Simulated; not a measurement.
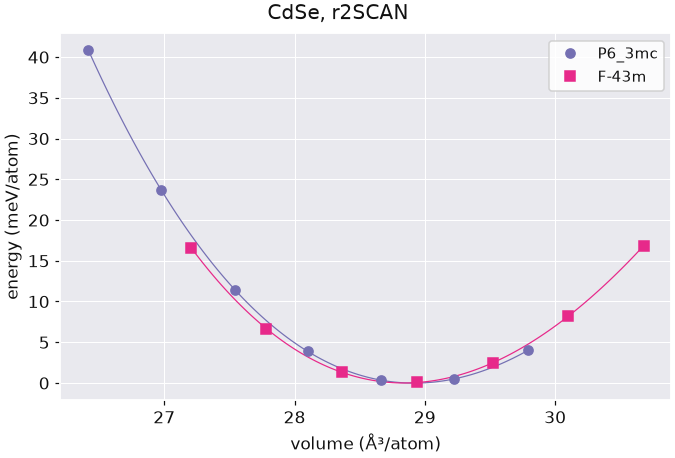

The plot gives the computed energy against volume, with one curve for each structure, for CdSe. Each energy curve has its own zero, so the curves don't rank the structures.

Computed with an electronic-structure code: all-electron LAPW DFT, no spin polarisation; energies at scaled volumes of the given cell, shape and fractions fixed, counted from the fit's minimum, third-order Birch-Murnaghan fit. Level: r2SCAN.

| setting | value |
| --- | --- |
| occupations | Fermi–Dirac |
| smearing width | 0.05 eV |
| potentials | all electron LAPW, scalar relativistic |

Settings that differ: P6_3mc: k mesh 7×7×4; F-43m: k mesh 8×8×8.

Give the values behind the plot as a table.

P6_3mc:
| volume (Å³/atom) | energy (meV/atom) |
| --- | --- |
| 26.42 | 40.86 |
| 26.98 | 23.63 |
| 27.54 | 11.47 |
| 28.10 | 3.88 |
| 28.66 | 0.35 |
| 29.23 | 0.52 |
| 29.79 | 3.99 |

F-43m:
| volume (Å³/atom) | energy (meV/atom) |
| --- | --- |
| 27.21 | 16.60 |
| 27.78 | 6.66 |
| 28.36 | 1.31 |
| 28.94 | 0.06 |
| 29.52 | 2.48 |
| 30.10 | 8.19 |
| 30.68 | 16.84 |

Caveats: the atomic fractions, and in a volume scan the shape, are frozen while scaling, which makes layered, chain and framework solids too stiff.

Cost: of two timed runs behind this (r2SCAN equation of state; inputs of 2 to 4 atoms), the shorter took 73 s of wall time and the longer 4.7 min, on 1 to 2 threads of AMD EPYC 7R43 (Zen 3) or Intel Xeon 6975P-C (Granite Rapids). The hosts were shared with other jobs. The program was a development build.
